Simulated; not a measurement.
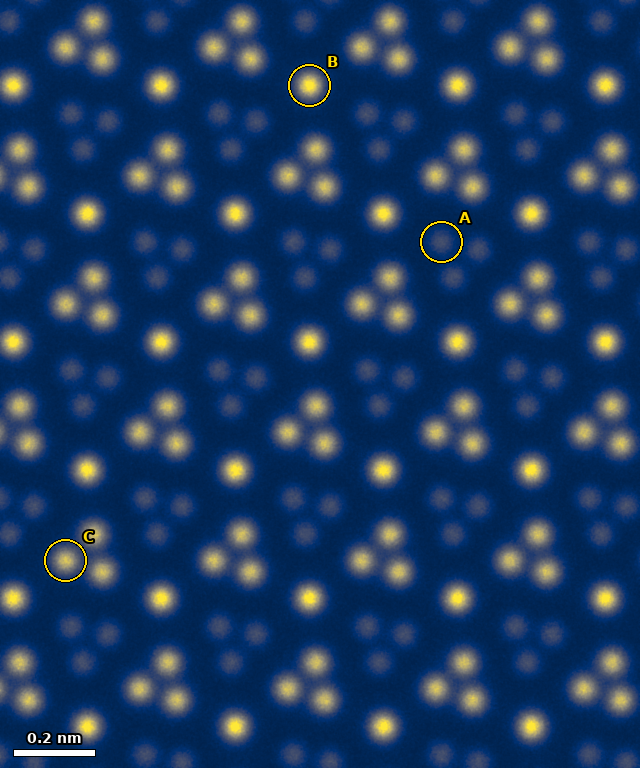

HAADF-like image of SiNi (P2_13, No. 198) along [111]. Simulated incoherent Z contrast: every atom adds Z^1.7 spread by a probe of 0.50 Å full width; channelling and multiple scattering are left out. The probe carries 25 % of its weight in a tail 2.5 times as wide. Shot noise was added. Atomic positions: the geometry given to an electronic-structure calculation, possibly off equilibrium.

```xyz
8
Lattice="4.4968 0.0000 0.0000 0.0000 4.4968 0.0000 0.0000 0.0000 4.4968" Properties=species:S:1:pos:R:3 pbc="T T T"
Ni    0.6610    0.6610    0.6610
Ni    1.5874    3.8358    2.9094
Ni    2.9094    1.5874    3.8358
Ni    3.8358    2.9094    1.5874
Si    3.8677    3.8677    3.8677
Si    2.8775    0.6291    1.6193
Si    1.6193    2.8775    0.6291
Si    0.6291    1.6193    2.8775
```

> Which atoms make up the marked columns?

A: Si (1 Si per 7.79 Å along the beam; about 25 % of the brightest peak). B: Ni + Si (1 Ni and 1 Si per 7.79 Å along the beam; the brightest kind). C: Ni (1 Ni per 7.79 Å along the beam; about 75 % of the brightest peak). Brightness is counted from the darkest point of the image.

Time and hardware: the calculation behind this (8 atoms in its input) took 14 s (wall time) on 2 threads (processor not recorded). The program was a development build.
